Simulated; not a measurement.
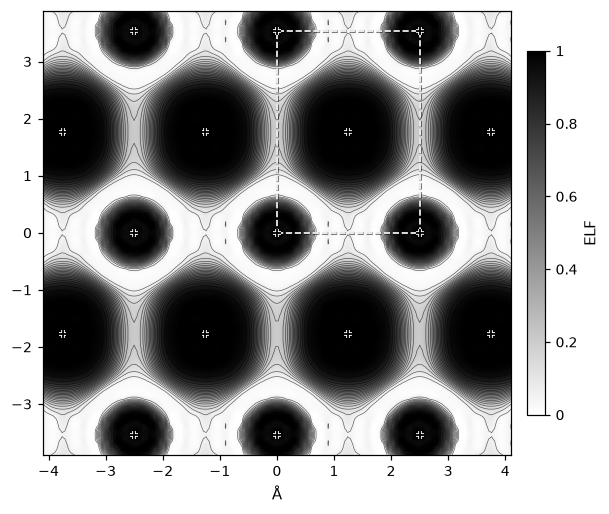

The ELF on a plane through atoms (crosses mark nuclei in the plane).

The calculation used an electronic-structure code, DFT, r2SCAN, plane waves, PAW.

Candidates:
A. KI, a = 5.61 Å, b = 5.61 Å, c = 7.81 Å, α = 90.00°, β = 90.00°, γ = 90.00°. Space group I-4m2; started from the zincblende prototype, which need not be the ambient phase; changed on purpose from its base cell (uniaxial z strain -1.5%).
B. CaCl$_{2}$, a = 6.70 Å, b = 6.70 Å, c = 6.70 Å, α = 90.00°, β = 90.00°, γ = 90.00°. Space group Fm-3m; a structure from a database of computed crystals, not necessarily the ambient phase; started from the database structure prototype, which need not be the ambient phase.
C. LiH, a = 2.50 Å, b = 2.50 Å, c = 2.50 Å, α = 90.00°, β = 90.00°, γ = 90.00°. Space group Pm-3m; started from the CsCl prototype, which need not be the ambient phase.

Q: Which system is this?

A: Candidate C: LiH on the (011̄) plane of the conventional cell, which holds Li and H. Li–H (2.17 Å): the ELF climbs to about 1 towards the hydrogen: a hydride-like H with a filled shell, bound largely ionically.

Run times: 3 timed runs behind this (r2SCAN single point; inputs of 2 to 3 atoms) needed 0.5 to 5.1 s of wall time each, on 2 to 4 threads of Arm Neoverse V1. The hosts were shared, so the times are rough. The program was a development build.
